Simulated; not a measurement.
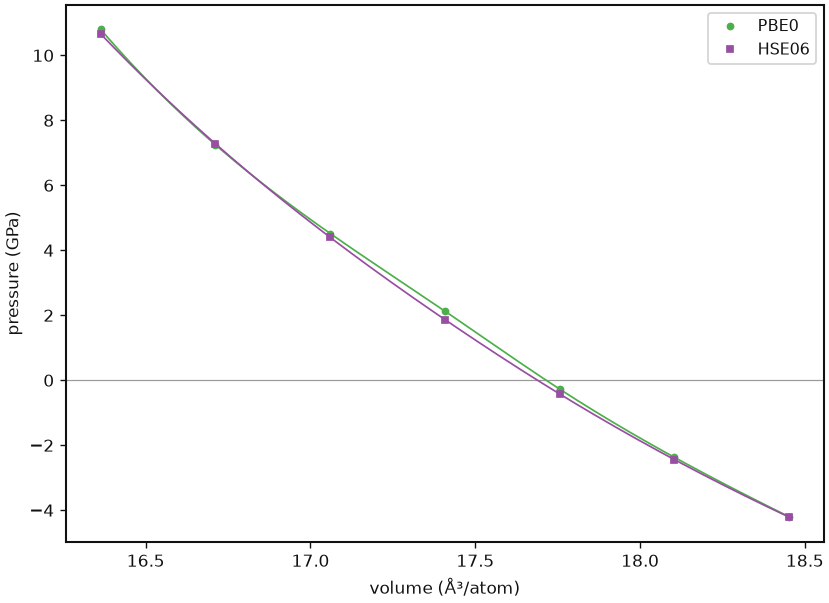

The picture above shows the pressure against volume, with one curve for each functional, for AgAu (space group R-3m).

How it was computed, with an electronic-structure code: plane-wave DFT, no spin polarisation; energies at scaled volumes of the given cell, shape and fractions fixed, counted from the fit's minimum, third-order Birch-Murnaghan fit. All runs: no spin polarisation.

- k mesh: 6×6×6
- occupations: Fermi–Dirac
- smearing width: 0.05 eV
- potentials: built-in PAW
- wave cutoff: 420 eV
- density cutoff: 1680 eV

Tabulate the plotted points.

PBE0:
| volume (Å³/atom) | pressure (GPa) |
| --- | --- |
| 16.36 | 10.79 |
| 16.71 | 7.24 |
| 17.06 | 4.51 |
| 17.41 | 2.12 |
| 17.76 | −0.28 |
| 18.10 | −2.38 |
| 18.45 | −4.21 |

HSE06:
| volume (Å³/atom) | pressure (GPa) |
| --- | --- |
| 16.36 | 10.65 |
| 16.71 | 7.27 |
| 17.06 | 4.39 |
| 17.41 | 1.86 |
| 17.76 | −0.43 |
| 18.10 | −2.45 |
| 18.45 | −4.22 |

Keep in mind: coarse k mesh; spin-orbit coupling left out, heavy elements; the atomic fractions, and in a volume scan the shape, are frozen while scaling, which makes layered, chain and framework solids too stiff.

Run times: 16 timed runs behind this (inputs of 2 atoms) took 17 s to 6.3 min of wall time each (median 53 s), on 2 threads of AMD EPYC 7R13 (Zen 3) or Intel Xeon at 2.7 GHz, plus one NVIDIA H100 GPU for 7 of the runs. The hosts were shared, and the program was a development build.
